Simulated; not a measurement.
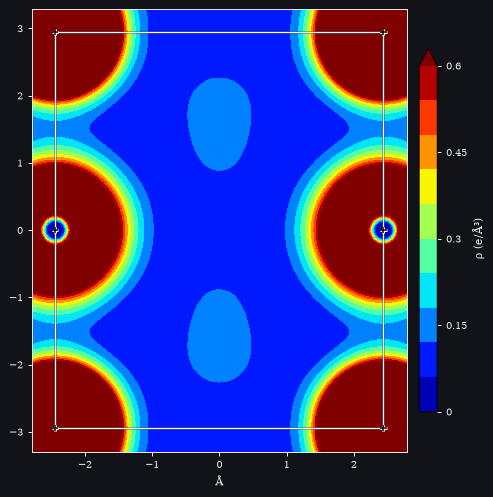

The valence electron density on a plane through atoms (crosses mark nuclei in the plane).

Theory: DFT, PBE, PAW with the program's default frozen-core files, scalar-relativistic.

Candidates:
A. CdTe, a = 4.66 Å, b = 4.66 Å, c = 10.57 Å, α = 90.00°, β = 90.00°, γ = 120.00°. Space group P3₁21; a cell that goes back to a database of computed crystals (as listed there, or changed since), not necessarily the ambient phase.
B. AgCl, a = 4.88 Å, b = 4.88 Å, c = 5.89 Å, α = 90.00°, β = 90.00°, γ = 120.00°. Space group R-3m; a structure from a database of computed crystals, not necessarily the ambient phase; changed on purpose from its base cell (equal xy, yz and zx shear strains of -1 %, PAW files).
C. Sb, a = 7.42 Å, b = 4.32 Å, c = 4.46 Å, α = 90.33°, β = 122.89°, γ = 89.71°. Space group P-1; changed on purpose from its base cell (equal xy, yz and zx shear strains of -1 %, PAW files); computed pressure about 3 GPa in this cell.

Which system is this?

Candidate B: AgCl on the (010) plane of the conventional cell, which holds Ag and Cl. Ag–Cl (2.94 Å): ρ is about 0.16 e/Å³ halfway.

Run times: 3 timed runs behind this (inputs of 2 to 6 atoms) took 2.7 to 15 s of wall time each, on 1 to 2 threads of Intel Xeon 6975P-C (Granite Rapids). Launch command of the longest: `dft run input.yaml --threads 2 --pin off --max-ram 6144MiB --backend cpu --events-out ev --progress --plain --runs-dir out`. The hosts were shared with other jobs. The program was a development build.
